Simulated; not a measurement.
Ag$_{2}$F: several calculations on one system

## 1. Relaxation

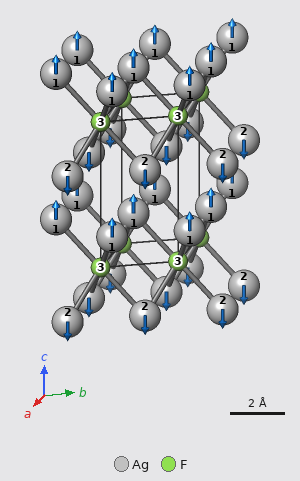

This is a relaxation of solid Ag2F (set up in P-3m1). The starting structure is drawn; blue arrows show the displacements (the part carried along by the change of the cell is left out), 50 times their true length.

Style: ball-and-stick. Shown: the cell of the calculation, slightly off an axis.

These are results of DFT PBE+D3(BJ), scalar-relativistic, plane waves, PAW, not measurements. (plane-wave cutoff 420 eV; k-point mesh 18 × 18 × 8; occupations gaussian; smearing width 0.1 eV; no spin polarisation; cell and atoms relaxed; force threshold 0.005 eV/Å; at most 80 steps)

What happened in the run?

Answer. The largest moves relative to the cell, 0.015 Å, are those of Ag1 and Ag2. Ag1 goes along +c. F stays in place. The volume changes by +1.7 %, with a = b 2.977 → 2.980 Å (+0.1 %), c 5.688 → 5.775 Å (+1.5 %). Some distances before and after: Ag1–F3 2.442 → 2.473 Å. The space group stays P-3m1 (No. 164). After 4 accepted moves (6 points after the start) the energy has fallen by 3.7 meV per atom. The largest force component goes from 0.24 to under 0.0001 eV/Å. Pressure: 2.11 GPa at the start and 0.00 GPa at the end. At 2 points the geometry stayed and the basis and grid were re-selected for the new cell (energy shift of 0.5 meV per atom at most each time).

## 2. A change

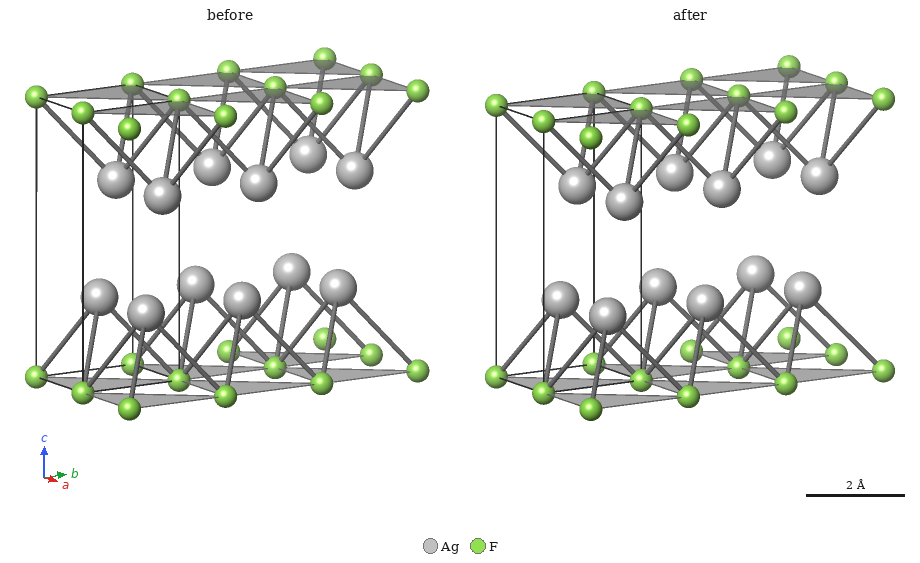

Left: a crystal of Ag2F (set up in P-3m1). Right: the same structure after one change, at the same scale. The picture is a polyhedral view of the cell of the calculation, repeated 2 × 3 × 1 with one cell outlined, seen slightly off an axis.

Computed with an electronic-structure code, DFT PBE+D3(BJ), scalar-relativistic, plane waves, PAW. (plane-wave cutoff 420 eV; k-point mesh 18 × 18 × 8; occupations gaussian; smearing width 0.1 eV; no spin polarisation)

Q: Which change leads from the left to the right?

A: Uniaxial strain along c, −3.0 %, is applied. The a and b axes and the atoms are relaxed.

Q: What does the change do?

A: It costs 5.6 meV per atom. The pressure goes from 0.0 to 1.3 GPa. The principal stresses (compression positive) are 3.9 GPa along c and none across it. Cell: a = b 2.980 → 3.024 Å (+1.5 %), c 5.775 → 5.602 Å (−3.0 %). Volume −0.1 %. The atoms keep their places relative to the cell (all moves are under 0.005 Å). Some distances before and after: Ag–F 2.473 → 2.453 Å. The space group stays P-3m1 (No. 164).

## 3. Series

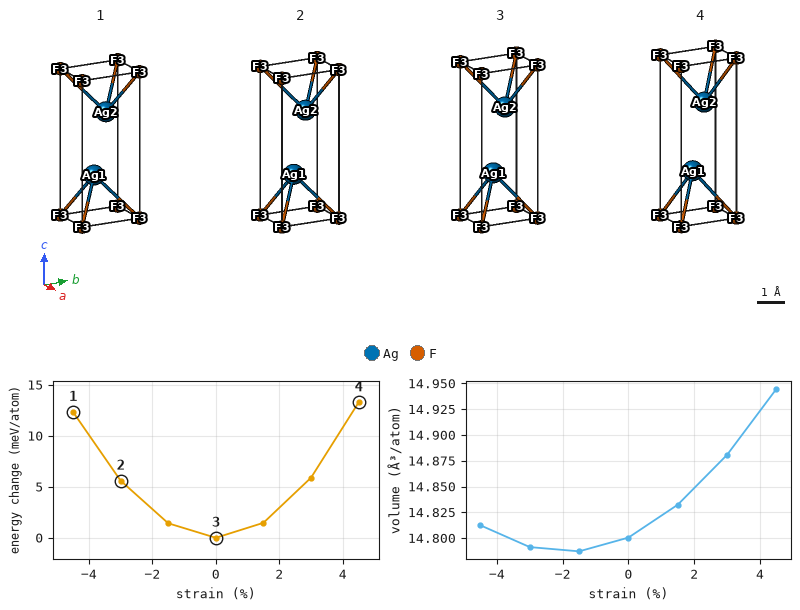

Members of a series of calculations on solid Ag2F (set up in P-3m1), marked on the first curve. The picture is a ball-and-stick view of the cell of the calculation, seen slightly off an axis.

Theory: DFT PBE+D3(BJ), scalar-relativistic, plane waves, PAW. (plane-wave cutoff 420 eV; k-point mesh 18 × 18 × 8; occupations gaussian; smearing width 0.1 eV; no spin polarisation)

Which kind of strain is it, and how does the structure respond?

Uniaxial strain along c; a, b and atoms relaxed. 1 (strain −4.5 %): energy change 12.3 meV/atom, volume 14.81 Å³ per atom. 2 (strain −3.0 %): energy change 5.6 meV/atom, volume 14.79 Å³ per atom. 3 (strain 0.0 %): energy change 0.0 meV/atom, volume 14.80 Å³ per atom. 4 (strain 4.5 %): energy change 13.3 meV/atom, volume 14.94 Å³ per atom. The rest compares 1 with 4. Cell: a = b 3.050 → 2.929 Å (−4.0 %), c 5.515 → 6.035 Å (+9.4 %). Volume +0.9 %. Near-neighbour distances before and after: Ag–F 2.445 → 2.508 Å.

Wall-clock times with 3 atoms in the input, where recorded: PBE+D3(BJ) single point, 4.5 s; PBE+D3(BJ) cell relaxation (7 runs), 80 to 97 s each. They ran on one thread (processor not recorded). Launch command of the longest: `dft run input.yaml --threads 1 --pin off --max-ram 1331MiB --backend cpu --events-out ev --progress --plain --runs-dir out`. This isn't a like-for-like benchmark. The program was a development build.
